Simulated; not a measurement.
## A series of single points on PtSeS

System: PtSeS (P3m1, 3 atoms in the cell).
Method: Kohn-Sham DFT of a periodic cell, LDA, all-electron LAPW, scalar-relativistic, no spin polarisation.

The 7 runs differ only in the geometry, by an even scaling of the cell at fixed fractional positions. The structure derives from a Materials Project entry.

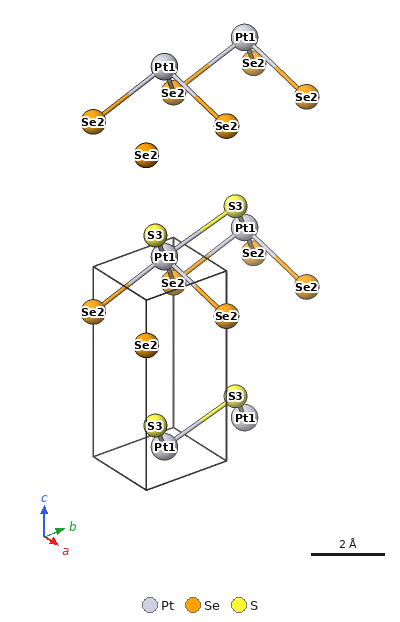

Figure 1. The structure of run 4 (ball-and-stick view of the cell of the calculation, repeated 1 × 2 × 2, seen slightly off an axis; atoms are numbered from 1 in the order of the input).

### Input of run 4
```yaml
crystal:
  lattice:
    - [3.6824833998, 0.0, 0.0]
    - [-1.8412416999, 3.1891241733, 0.0]
    - [0.0, 0.0, 5.42638]
  atoms:
    - { symbol: Pt, position: [0.3333333333, 0.6666666667, 0.008069] }
    - { symbol: Se, position: [0.0, 0.0, 0.76167] }
    - { symbol: S, position: [0.6666666667, 0.3333333333, 0.230261] }
kpoints:
  mp_grid: { grid: [8, 8, 5] }
scf:
  occupations: { method: fermi_dirac, width: 0.05 }
hamiltonian:
  xc: lda
  pseudopotentials: { kind: all_electron, lapw: { basis_error: 0.002 } }
output:
  forces: true
  stress: true
  eigenvalues: true
```

Command:
```bash
dft run input.yaml --threads 2 --pin off --max-ram 6144MiB --backend cpu --events-out ev --progress --plain --runs-dir out
```

Run 5 differs from it as follows:
```diff
-    - [3.6824833998, 0.0, 0.0]
-    - [-1.8412416999, 3.1891241733, 0.0]
-    - [0.0, 0.0, 5.42638]
+    - [3.7068714178, 0.0, 0.0]
+    - [-1.8534357089, 3.2102448165, 0.0]
+    - [0.0, 0.0, 5.4623173387]
```

### Results, with one run withheld

```tsv
run	volume per atom (Å³)	free energy per atom, from the lowest run given (meV)	pressure (GPa)	gap on the mesh (eV)
1	19.968	0.00	−0.07	0.56
2	20.393	3.90	−2.81	0.53
3	20.817	14.63	−5.22	0.50
4	21.242	31.39	−7.36	0.47
5	21.667	?	?	?
6	22.092	80.22	−10.89	0.42
7	22.517	111.09	−12.35	0.40
```

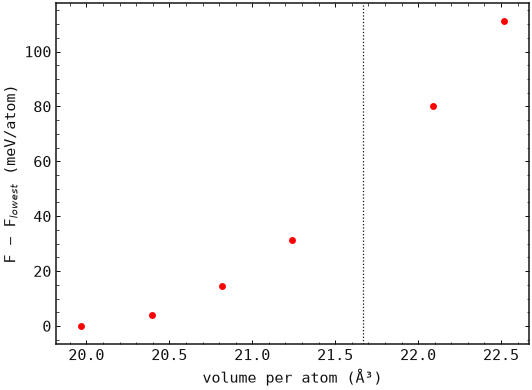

Figure 2. Free energy per atom of the runs given; the dotted line marks run 5.

What should run 5 give?

A cubic polynomial in V^(−2/3) (the Birch–Murnaghan form), fitted to the 6 runs given, misses them by at most 0.01 meV per atom. With x = V^(−2/3) − 0.13080 Å⁻², it reads F = 26.822 − 10399 x + 9.8936e+05 x² + 3.596e+06 x³ (meV per atom). At run 5 it gives 53.47 meV per atom, and the run itself gives 53.46. The slope of the fit gives a pressure −dF/dV of −9.24 GPa there, and the run prints −9.24 GPa. The fit has no minimum inside this range. The gap on the mesh goes, without turning, from 0.56 eV in run 1 to 0.40 eV in run 7; run 5 has 0.45 eV. These are gaps of this functional on this mesh, which can miss the band edges; they aren't the measured gap.

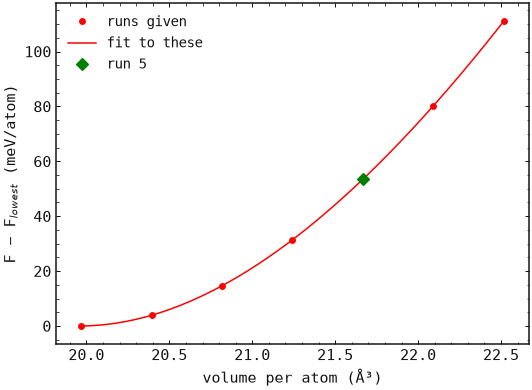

Figure 3. The fit and the withheld run.

### Output, shortened to warnings, some set-up lines, iterations and results (run 5)
```
Basis set: ecut = 282.7548146592393 eV, 699 PW (Γ), exchange–correlation at level 2
Symmetry: 6 space group operations
k-points: 40 of 320 (time reversal used)
Initial density: superposition of atomic densities (chi_scale 0.1, normalization cell, long waves kept (reshape's long-wave potential 0.04 eV rms))
[...]
SCF iter   1: F=—  HF=-577551.791077 eV  |F-HF|=—  |Δ(HF+E_count)|=         —  Δρ=4.55e-2  dr2=2.12e0  ethr=2.65e-3  ⟨swp⟩=2.0  Hψ=12030  notcnv=0
SCF iter   2: F=—  HF=-577551.442472 eV  |F-HF|=—  |Δ(HF+E_count)|=   3.49e-1  Δρ=3.16e-2  dr2=1.56e0  ethr=2.65e-3  ⟨swp⟩=3.0  Hψ=6111  notcnv=0
SCF iter   3: F=—  HF=-577550.716354 eV  |F-HF|=—  |Δ(HF+E_count)|=   7.26e-1  Δρ=5.66e-3  dr2=1.45e-2  ethr=1.81e-5  ⟨swp⟩=2.0  Hψ=9626  notcnv=0
SCF iter   4: F=—  HF=-577550.712426 eV  |F-HF|=—  |Δ(HF+E_count)|=         —  Δρ=8.04e-4  dr2=9.45e-4  ethr=1.81e-5  ⟨swp⟩=2.0  Hψ=5605  notcnv=0
SCF iter   5: F=—  HF=-577550.708536 eV  |F-HF|=—  |Δ(HF+E_count)|=   3.89e-3  Δρ=2.75e-4  dr2=7.32e-5  ethr=1.18e-6  ⟨swp⟩=2.0  Hψ=5607  notcnv=0
SCF iter   6: F=—  HF=-577550.708512 eV  |F-HF|=—  |Δ(HF+E_count)|=   2.40e-5  Δρ=1.47e-4  dr2=4.26e-5  ethr=9.15e-8  ⟨swp⟩=2.9  Hψ=5677  notcnv=0
SCF iter   7: F=—  HF=-577550.708504 eV  |F-HF|=—  |Δ(HF+E_count)|=   8.14e-6  Δρ=5.10e-5  dr2=2.31e-6  ethr=5.33e-8  ⟨swp⟩=2.0  Hψ=5605  notcnv=0
SCF iter   8: F=—  HF=-577550.708503 eV  |F-HF|=—  |Δ(HF+E_count)|=   5.56e-7  Δρ=1.87e-5  dr2=4.12e-7  ethr=2.89e-9  ⟨swp⟩=2.4  Hψ=5627  notcnv=0
SCF iter   9: F=-577550.708503 eV  HF=-577550.708503 eV  |F-HF|=8.38e-9  |Δ(HF+E_count)|=   4.94e-8  Δρ=6.02e-6  dr2=2.24e-8  ethr=5.15e-10  ⟨swp⟩=2.0  Hψ=5605  notcnv=0
SCF 1 converged in 9 iterations: F = -577550.708503 eV  dr2 = 2.24e-8
SCF converged after 9 iterations
Free energy (F): -577550.708503 eV
Harris-Foulkes:  -577550.708503 eV  (|F-HF|=8.38e-9)
Internal energy: -577550.708185 eV  (E = F + TS)
E sigma→0 (E₀):  -577550.708344 eV
Entropy (-TS):   -0.000319 eV (-0.106 meV/atom)
Fermi energy:    11.675329 eV
--- Per-component energies (eV) ---
  E_band       = -6797.997136
  E_kinetic    = 646857.506586
  E_xc         = -12383.956551
  E_electrostatic = -1212024.258220  (all electrons and nuclei)
  E_smearing   = -0.000319  (= −TS)
  E_closure    = 0.000000  (closes the sum)
  E_atoms      = -577533.288156  (free atoms, spherical and without spin; not in F)
  Σ components = -577550.708503   (vs F -577550.708503, Δ=0.00e0)
  Basis errors (estimates in eV, not in F): energy 5.8e-4 per atom: plane waves 5.2e-4 (3.1e-4 summed), levels above the bands 2.1e-91, relativity 1.0e-8, radial functions 5.6e-5, core shells 5.1e-7; eigenvalues (radial functions only) 2.3e-6; not estimated: angular momenta, meshes, grids; target …
--- Forces (eV/Å), atoms counted from 1 ---
  atom   1  Pt     0.00000000     0.00000000    -0.09489444
  atom   2  Se     0.00000000     0.00000000     0.88096508
  atom   3  S     -0.00000000    -0.00000000    -0.78601677
  max |Σ_I F_I| component: 5.39e-5 eV/Å
--- Stress (GPa, compression-positive) ---
       -9.887224      -0.000000      -0.000000
       -0.000000      -9.887224      -0.000000
       -0.000000      -0.000000      -7.944306
  P = ⅓ Tr σ = -9.2396 GPa (-92.396 kbar)
```

Notes: Spin–orbit coupling is left out, which matters for Pt.

Timing: 7 timed runs behind this (LDA single point; inputs of 3 atoms) took 28 to 44 s of wall time each (median 40 s), on 2 threads of AMD EPYC 7R43 (Zen 3). The hosts were shared, so the times are rough. The program was a development build.
